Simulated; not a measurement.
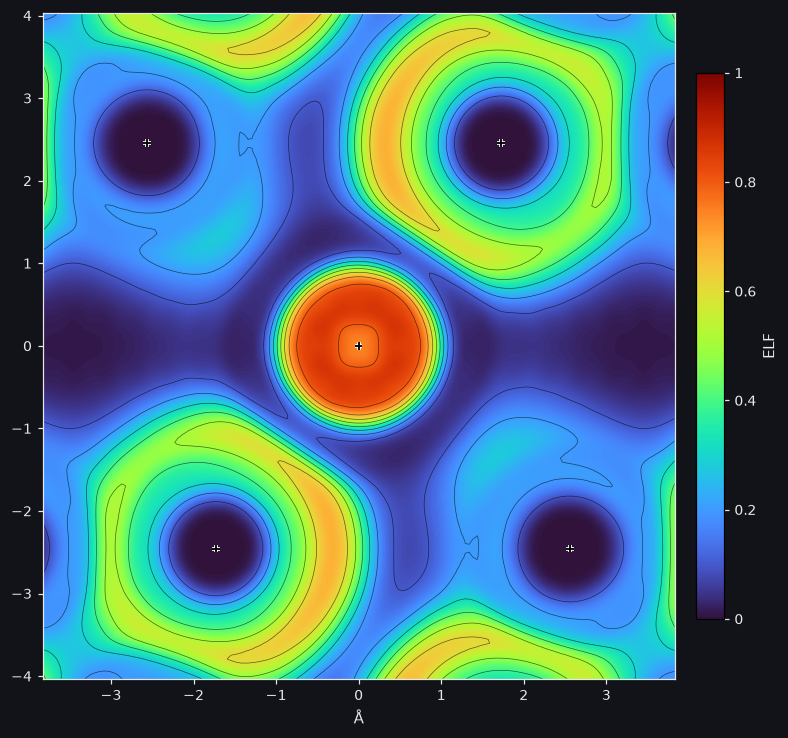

The electron localisation function on a plane through atoms (crosses mark nuclei in the plane).

Method: DFT PBEsol, scalar-relativistic, plane waves, PAW.

Candidates:
A. CaZn2Sb2, a = 4.25 Å, b = 4.25 Å, c = 6.95 Å, α = 90.00°, β = 90.00°, γ = 120.00°. Space group P-3m1; changed on purpose from its base cell (volume × 0.88, shape and atoms relaxed); computed pressure about 8 GPa in this cell.
B. Mo2N, a = 2.87 Å, b = 2.87 Å, c = 14.78 Å, α = 90.00°, β = 90.00°, γ = 120.00°. Space group R-3m; a structure from a database of computed crystals, not necessarily the ambient phase; computed without spin polarisation.

Q: Which candidate gave the map?

A: Candidate A: CaZn2Sb2 on the (110) plane of the conventional cell, which holds Ca, Zn and Sb. Ca–Sb (3.00 Å): the ELF peaks at about 0.60 in the valence shell of Sb, 1.3 Å from its nucleus, and is about 0.40 at the midpoint.

Wall-clock times: PBEsol fixed-volume relaxation (5 atoms), 2.2 min on 2 threads; PBEsol cell relaxation (3 atoms), 8.6 min on one thread. They ran on Intel Xeon at 2.5 GHz (Skylake/Cascade Lake). The times give a sense of scale, and aren't a controlled comparison. The hosts were shared, and the program was a development build.
